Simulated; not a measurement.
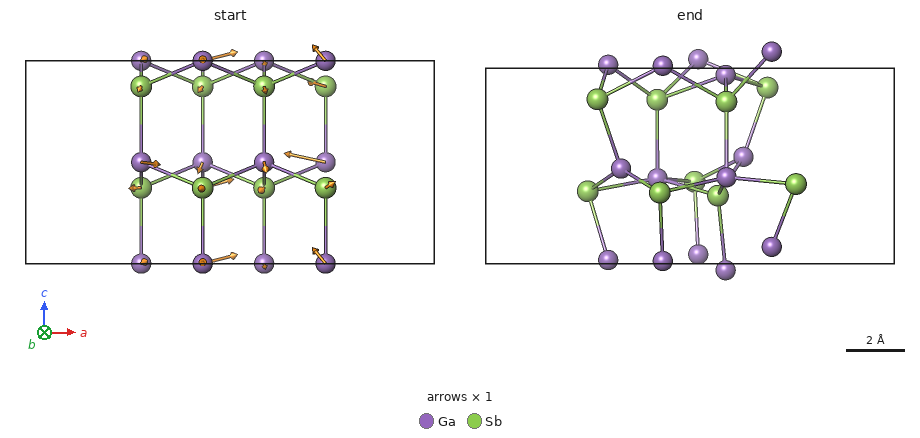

The structure of a wire of composition GaSb before (left) and after (right) a relaxation, at one scale. The orange arrows give the displacements (the part carried along by the change of the cell is left out), at their true length.

Style: ball-and-stick. Shown: the cell of the calculation, with the vacuum cut short (origin shifted), along the b axis.

Case: wire along [0 0 1], 18 atoms a period.

The calculation used DFT PBEsol, scalar-relativistic, plane waves, PAW.

The input:
```yaml
crystal:
  lattice:
    - [15.5, 0.0, 0.0]
    - [0.0, 16.8, 0.0]
    - [0.0, 0.0, 7.1008635771]
  atoms:
    - { symbol: Ga, position: [0.4305627497, 0.2780753448, 0.5005043785], spin: 0.3 }
    - { symbol: Ga, position: [0.2916882492, 0.5, 0.5005043785], spin: 0.3 }
    - { symbol: Ga, position: [0.7083117508, 0.2780753448, 0.5005043785], spin: 0.3 }
    - { symbol: Ga, position: [0.5694372503, 0.5, 0.5005043785], spin: 0.3 }
    - { symbol: Ga, position: [0.4305627497, 0.7219246552, 0.5005043785], spin: 0.3 }
    - { symbol: Ga, position: [0.2916882492, 0.3520502299, 0.0005043785], spin: 0.3 }
    - { symbol: Ga, position: [0.5694372503, 0.3520502299, 0.0005043785], spin: 0.3 }
    - { symbol: Ga, position: [0.4305627497, 0.5739748851, 0.0005043785], spin: 0.3 }
    - { symbol: Ga, position: [0.7083117508, 0.5739748851, 0.0005043785], spin: 0.3 }
    - { symbol: Sb, position: [0.4305627497, 0.2780753448, 0.8743956215], spin: 0.3 }
    - { symbol: Sb, position: [0.2916882492, 0.5, 0.8743956215], spin: 0.3 }
    - { symbol: Sb, position: [0.7083117508, 0.2780753448, 0.8743956215], spin: 0.3 }
    - { symbol: Sb, position: [0.5694372503, 0.5, 0.8743956215], spin: 0.3 }
    - { symbol: Sb, position: [0.4305627497, 0.7219246552, 0.8743956215], spin: 0.3 }
    - { symbol: Sb, position: [0.2916882492, 0.3520502299, 0.3743956215], spin: 0.3 }
    - { symbol: Sb, position: [0.5694372503, 0.3520502299, 0.3743956215], spin: 0.3 }
    - { symbol: Sb, position: [0.4305627497, 0.5739748851, 0.3743956215], spin: 0.3 }
    - { symbol: Sb, position: [0.7083117508, 0.5739748851, 0.3743956215], spin: 0.3 }
basis:
  ecutwfc: 420
kpoints:
  mp_grid: { grid: [1, 1, 8] }
hamiltonian:
  xc: pbesol
scf:
  occupations: { method: gaussian, width: 0.05 }
  lower_state_search: "off"
output:
  forces: true
  stress: true
  eigenvalues: true
  populations: true
  write_density: true
  write_potential: true
  elf: true
  volumetric_format: npy
magnetization:
  spin_polarized: true
relax:
  adjacent_minimum: "off"
  f_tol: 0.02
  max_steps: 45
  cell: { fix: [a, b, alpha, beta, gamma], stress_tol: 0.03 }
```

Run as
```bash
dft run input.yaml --threads 4 --pin off --max-ram 11264MiB --backend cpu --events-out ev --progress --plain --runs-dir out
```

**Summarise the run.**

The run was cut off at its time limit before the relaxation converged, so the last structure is only a point on the way. The energy falls by 5.861 eV per cell of the calculation in 19 geometry steps. Largest force component: 0.74 eV/Å at the start, 0.38 eV/Å at the end. The largest moves relative to the centre of the atoms, 1.58 Å, are those of Ga5 and Ga9. Largest moves by element: Ga 1.58 Å, Sb 1.19 Å. Along the periodic axis the drawn cell goes c 7.101 → 6.837 Å (−3.7 %). Some distances before and after: Ga9–Sb14 5.051 → 2.654 Å, Ga5–Sb18 5.051 → 2.688 Å, Ga3–Sb12 2.655 → 2.426 Å, Ga8–Sb17 2.655 → 2.752 Å. New near contacts form, among them: Ga5–Sb18 (5.05 → 2.69 Å), Ga9–Sb14 (5.05 → 2.65 Å). Among the angles between lasting bonds that change: Sb12–Ga3–Sb16 109.8° → 157.6°, Ga4–Sb17–Ga5 109.1° → 66.1°, Ga3–Sb12–Ga7 109.8° → 70.7°. The program noted that the starting moments weren't kept.

Cost: the PBEsol cell relaxation behind this (18 atoms in its input) was stopped at its time limit after 63 min of wall time on 4 threads of Intel Xeon at 2.7 GHz, with a peak memory of 6.1 GiB. The host was shared, so the time is rough. The program was a development build.
